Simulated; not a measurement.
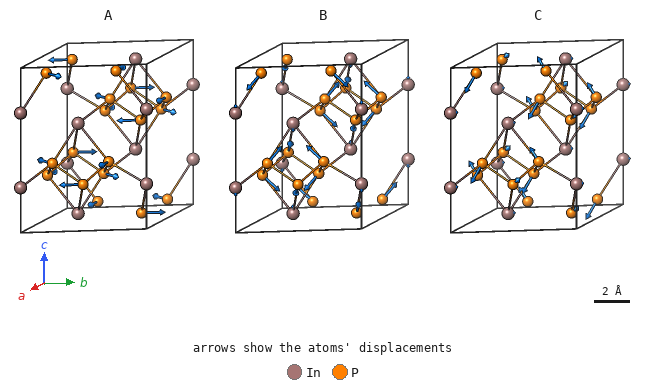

Modes of solid InP₃, space group R-3m (No. 166), at the zone centre (one member of each degenerate set). The blue arrows give the relative displacements of the atoms. The picture is a ball-and-stick view of the conventional cell (3 times the calculation's cell), seen slightly off an axis. Lengths and directions refer to the drawn axes.

Method: DFT PBEsol, scalar-relativistic, plane waves, PAW.

The frequencies depend somewhat on the k-mesh and the smearing.

Question: Which are infrared-active and which Raman-active?

Answer: A is A₂g, silent by symmetry (neither infrared- nor Raman-active) (129 cm⁻¹). B is A₁g, Raman-active by symmetry (314 cm⁻¹). C is E_u, infrared-active by symmetry (289 cm⁻¹). The crystal has a centre of inversion, so no mode is both. In a metal the free carriers screen the infrared response.

The PBEsol phonon run behind this took 1.8 min on 4 threads of Arm Neoverse V1, with a peak memory of 2.5 GiB. The host was shared, so the time is rough. The program was a development build.
